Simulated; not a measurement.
# Calculations on MoS$_{2}$

### Relaxation

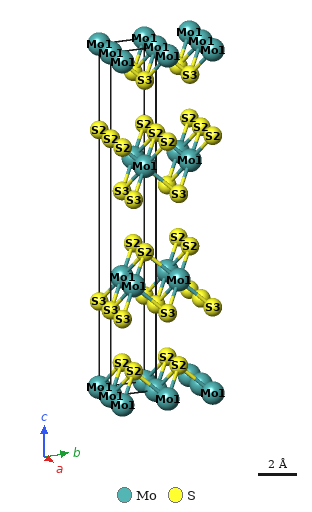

Starting structure of solid MoS₂ (set up in R-3m) (coarse preliminary run). A ball-and-stick model of the conventional cell (3 times the calculation's cell), repeated 2 × 2 × 1 with one cell outlined, seen slightly off an axis. Lengths and directions refer to the drawn axes.

Computed with DFT PBE+D3(BJ), scalar-relativistic, plane waves, PAW.

Input file:
```yaml
crystal:
  lattice:
    - [1.5855007458, 0.9153892824, 6.115]
    - [-1.5855007458, 0.9153892824, 6.115]
    - [0.0, -1.8307785648, 6.115]
  atoms:
    - { symbol: Mo, position: [0.0, 0.0, 0.0] }
    - { symbol: S, position: [0.75, 0.75, 0.75] }
    - { symbol: S, position: [0.25, 0.25, 0.25] }
basis:
  ecutwfc: 420
kpoints:
  mp_grid: { grid: [6, 6, 6] }
hamiltonian:
  xc: pbe
  dispersion: d3bj
scf:
  occupations: { method: gaussian, width: 0.1 }
output:
  forces: true
  stress: true
  eigenvalues: true
relax:
  adjacent_minimum: "off"
  f_tol: 0.05
  max_steps: 80
  cell: { stress_tol: 0.5 }
```

Run as
```bash
dft run input.yaml --threads 1 --pin off --max-ram 2560MiB --backend cpu --events-out ev --progress --plain --runs-dir out
```

### What does the optimiser find from here?

The energy falls by 22.6 meV per atom in 3 accepted moves (4 points after the start). The largest force component goes from 0.95 to 0.0067 eV/Å. The pressure goes from 4.00 to −0.05 GPa. At 1 point the geometry stayed and the basis and grid were re-selected for the new cell (energy shift of 0.1 meV per atom at most each time). The largest moves relative to the cell, 0.10 Å, are those of S2 and S3. S2 goes along +c. Mo stays in place. The volume changes by −4.2 %, with a = b 3.171 → 3.142 Å (−0.9 %), c 18.345 → 17.905 Å (−2.4 %). Near-neighbour distances that change, for instance: Mo1–S2 2.385 → 2.416 Å. Among the angles between lasting bonds that change: S2–Mo1–S2 83.3° → 81.1°, Mo1–S2–Mo1 83.3° → 81.1°, S2–Mo1–S3 96.7° → 98.9°. The space group stays R-3m (No. 166). Cost: 3.4 s on 1 thread of AMD EPYC 9R45 96-Core Processor (Zen 5) (shared host), peak memory 0.41 GiB.

After the run, drawn alike:

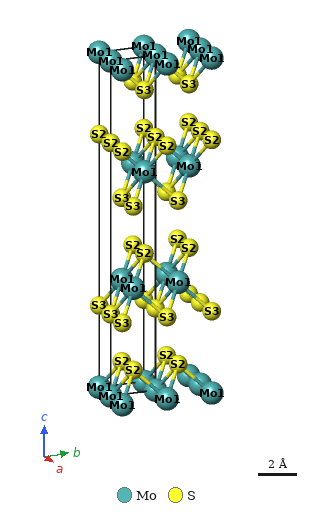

### Scan

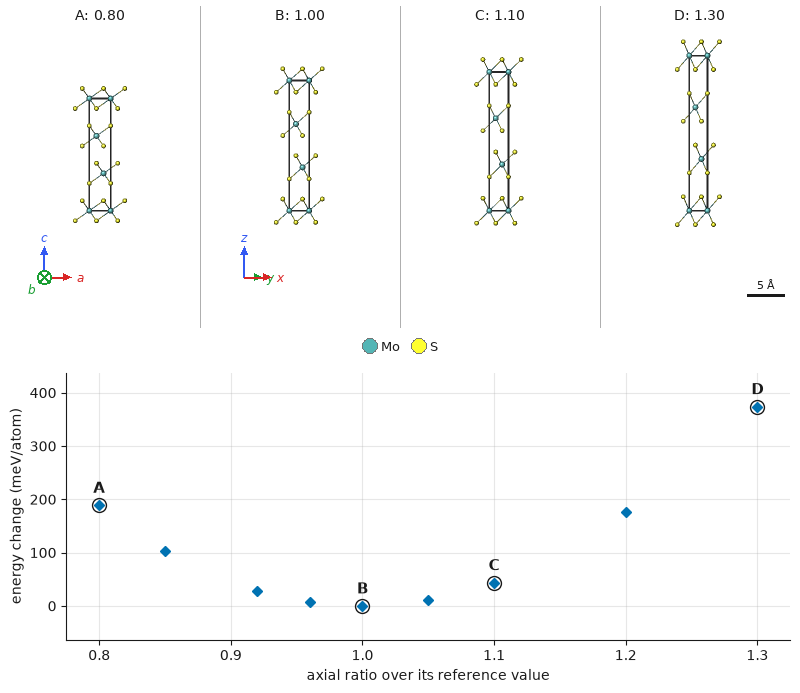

A scan of crystalline MoS2 (R-3m): the ratio of the cell's length along z to its lengths across, counted as 1 for the reference, is changed at fixed volume (a c/a path), with the atoms kept at their fractional coordinates. x, y and z are the Cartesian axes of the input. The lettered frames are marked on the plot. A ball-and-stick model of the conventional cell (3 times the calculation's cell), seen along the b axis. Lengths and directions refer to the drawn axes.

The calculation used an electronic-structure code, DFT PBE+D3(BJ), scalar-relativistic, plane waves, PAW. (plane-wave cutoff 420 eV; k-point mesh 18 × 18 × 18; occupations gaussian; smearing width 0.15 eV; no spin polarisation). Energies (free energies at the smearing named) are counted from the relaxed crystal.

**Describe the profile.**

The lowest computed point lies at the relative ratio 1.00 (0 meV/atom). The distortion keeps the space group R-3m. At the relative ratio 1.30 the cell of the drawing goes a 3.133 → 2.871 Å, b 3.133 → 2.871 Å, c 17.877 → 21.294 Å.

### Scan

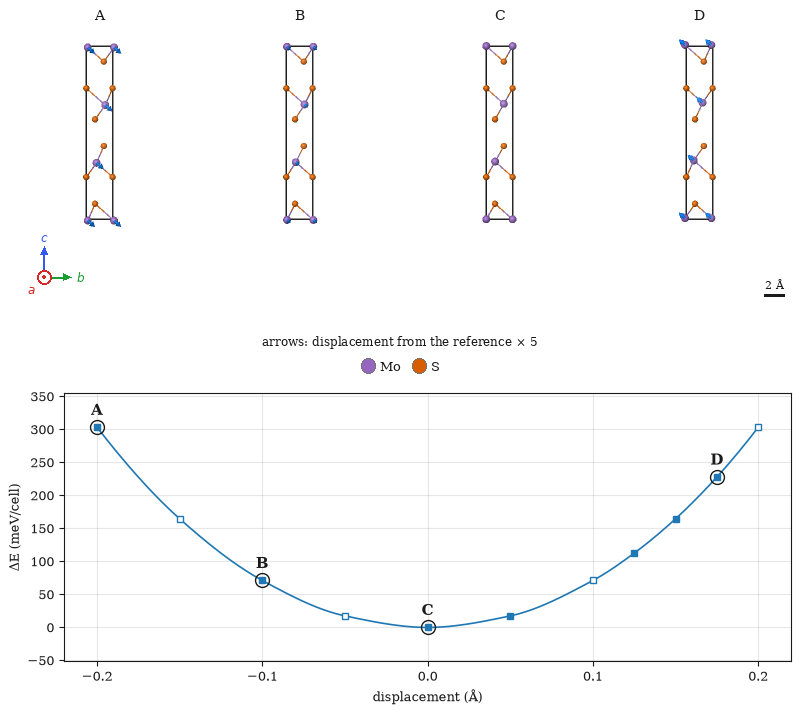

Energy scan for a crystal of MoS₂ (R-3m), in which the whole Mo sublattice is shifted rigidly, towards the nearest copy of atom 2 (S) at 2.417 Å, all else fixed. The lettered frames are marked on the plot. Hollow markers are points alike by symmetry, not computed again. Style: ball-and-stick. Shown: the conventional cell (3 times the calculation's cell), along the a axis. Blue arrows: displacements from the reference. Lengths and directions refer to the drawn axes.

Computed with an electronic-structure code, DFT PBE+D3(BJ), scalar-relativistic, plane waves, PAW. Set-up: plane-wave cutoff 420 eV; k-point mesh 18 × 18 × 18; occupations gaussian; smearing width 0.15 eV; no spin polarisation. Energies (free energies at the smearing named) are counted from the relaxed crystal.

Q: What does the scan show?

A: Of the computed points the lowest is at the displacement 0.00 Å, 0 meV/cell. A fit over the points gives a curvature at zero of about 14 eV/Å² per cell. The well is symmetric. At the highest point the shortest interatomic distance is 2.22 Å, against 2.42 Å in the reference. The distortion takes the space group from R-3m to Cm.

The computed points:

| displacement (Å) | ΔE (meV/cell) |
| --- | --- |
| −0.200 | 303 |
| −0.150 | 165 |
| −0.100 | 71 |
| −0.050 | 18 |
| 0.000 | 0 |
| 0.050 | 18 |
| 0.100 | 71 |
| 0.125 | 113 |
| 0.150 | 165 |
| 0.175 | 228 |
| 0.200 | 303 |

Points that are alike by symmetry were computed once.
